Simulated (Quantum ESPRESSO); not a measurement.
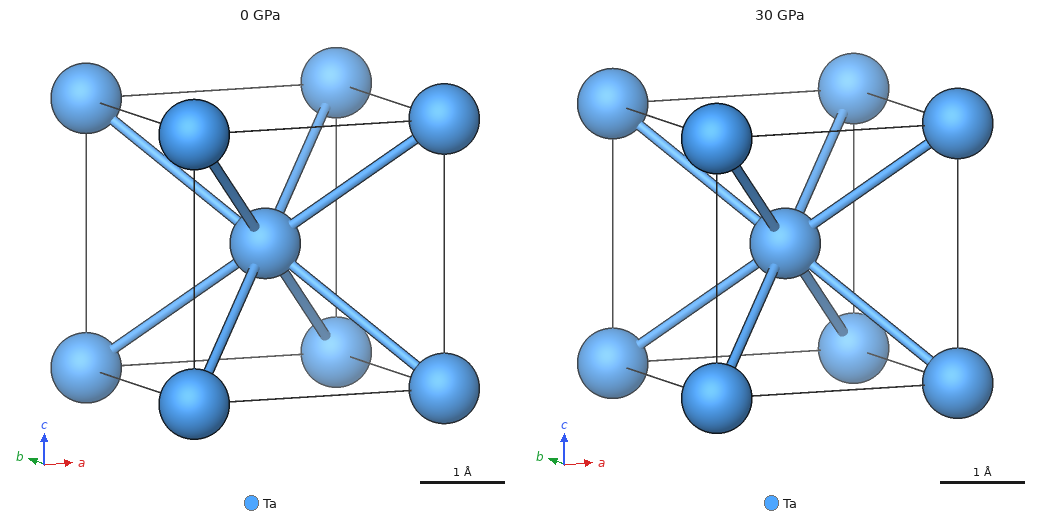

Ta, body-centred cubic (W type), space group Im-3m (No. 229), relaxed (cell and atoms) under a series of hydrostatic pressures; the conventional cell is drawn at the lowest and the highest, to one scale (sticks follow a distance rule). The start was a structure as deposited in the Crystallography Open Database.

Alike in all runs: Quantum ESPRESSO 7.5; functional PBEsol; potentials GBRV 1.5 PBEsol; cutoff 871 eV; k mesh 11 × 11 × 11 on the run's cell of 1 atom; occupations fermi-dirac, width 0.05 eV; no spin polarisation; no spin-orbit coupling.

| pressure (GPa) | volume (Å³/atom) | a (Å) |
| --- | --- | --- |
| 0.0 | 17.610 | 3.278 |
| 2.0 | 17.451 | 3.268 |
| 5.0 | ? | ? |
| 10.0 | 16.875 | 3.232 |
| 20.0 | 16.272 | 3.193 |
| 30.0 | 15.756 | 3.159 |

Question: What equation of state do the given rows imply, and what volume does it predict for the missing row?

Answer: The fit gives V0 = 17.61 Å³/atom, B0 = 217 GPa and B0′ = 4.0, which puts the volume at 5.0 GPa at 17.22 Å³/atom. The run gave volume 17.221 Å³/atom; a 3.254 Å.

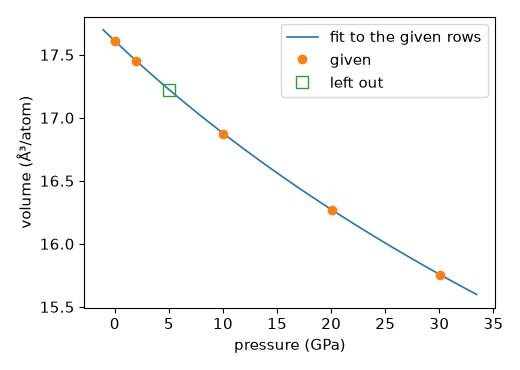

Volume against pressure, with the fit. The structure was kept in its own symmetry, so a change to another phase within this range wouldn't be seen.

Caveat: spin-orbit coupling is left out, which matters for Ta, if less for volumes and forces than for levels.

Time and hardware: 6 timed runs behind this (PBEsol cell relaxation) took 21 to 31 s of wall time each (median 26 s), on 2 MPI ranks of Arm Neoverse V2. Launch command: `OMP_NUM_THREADS=1 mpirun -n 2 pw.x -nk 2 -in pw.in > pw.out`. The hosts were shared with other jobs, which can slow a run.
